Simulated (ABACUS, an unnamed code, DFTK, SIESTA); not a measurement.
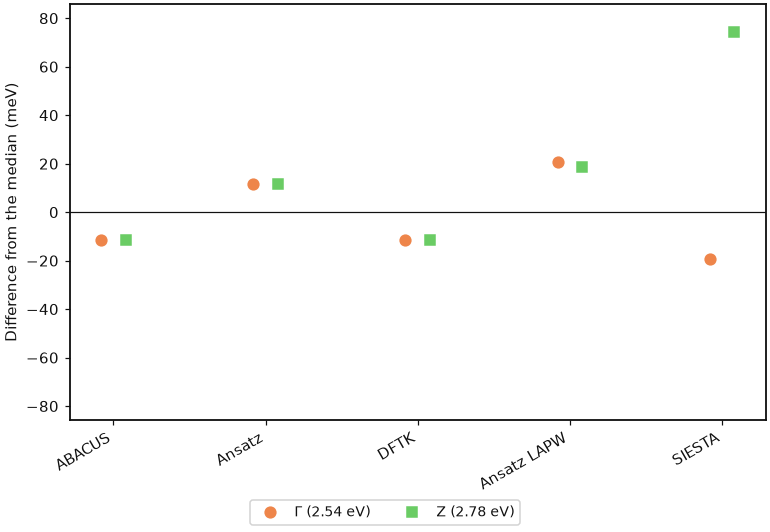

Direct gap at each named k point, for Cl, space group Cmce, 4 atoms in the primitive cell; a = 3.87 Å, b = 3.87 Å, c = 8.21 Å, α = 90.00°, β = 90.00°, γ = 71.16°. Five runs by four programs used PBE (no spin polarisation, no spin-orbit coupling) on the same cell and 7×7×4 k mesh. The plot shows each result less the median of the plane-wave and all-electron runs, which the legend gives. In reduced coordinates of the cell that was run, Z is (0, 0, −0.5). The smallest gap over all k points computed is less than these values: 2.49 eV in the unnamed code, from the valence top at a point off the named ones to the conduction bottom at Γ.

How well do the programs agree?

The plane-wave and all-electron programs (unnamed code, ABACUS, unnamed-code LAPW and DFTK) agree within 33 meV at these points. SIESTA departs by up to +74 meV (at Z).

| program | kind | valence electrons | Γ (eV) | Z (eV) |
| --- | --- | --- | --- | --- |
| ABACUS | plane waves | 28 | 2.525 | 2.770 |
| unnamed code | plane waves | 28 | 2.548 | 2.793 |
| DFTK | plane waves | 28 | 2.525 | 2.770 |
| unnamed-code LAPW | all-electron | – | 2.557 | 2.800 |
| SIESTA | local basis | 28 | 2.517 | 2.856 |

Settings. PseudoDojo NC SR 0.4.1 PBE standard, 789 eV cutoff, Fermi-Dirac smearing of 0.05 eV (ABACUS). Unnamed-code PAW, 420 eV cutoff, Fermi-Dirac smearing of 0.05 eV (unnamed code). dojo.nc.sr.pbe.v0_4_1.standard.upf (PBE), 898 eV cutoff, Fermi-Dirac smearing of 0.05 eV (DFTK). all-electron LAPW, Fermi-Dirac smearing of 0.05 eV (unnamed code). PseudoDojo 0.4 standard (PBE files), SZ (energy shift 0.01 Ry) basis, Fermi-Dirac smearing of 0.05 eV (SIESTA).

LDA, GGA and most meta-GGA functionals understate gaps. SIESTA: the basis has no polarisation orbitals. SIESTA: the basis of atomic orbitals isn't converged, which shifts gaps and empty levels.

Wall-clock times with 4 atoms in the input: PBE single point in the unnamed code (2 runs), 4.6 to 41 s each on 1 to 2 threads. They ran on various Arm Neoverse and Intel Xeon processors. The hosts were shared, so the times are rough. The unnamed code was a development build.
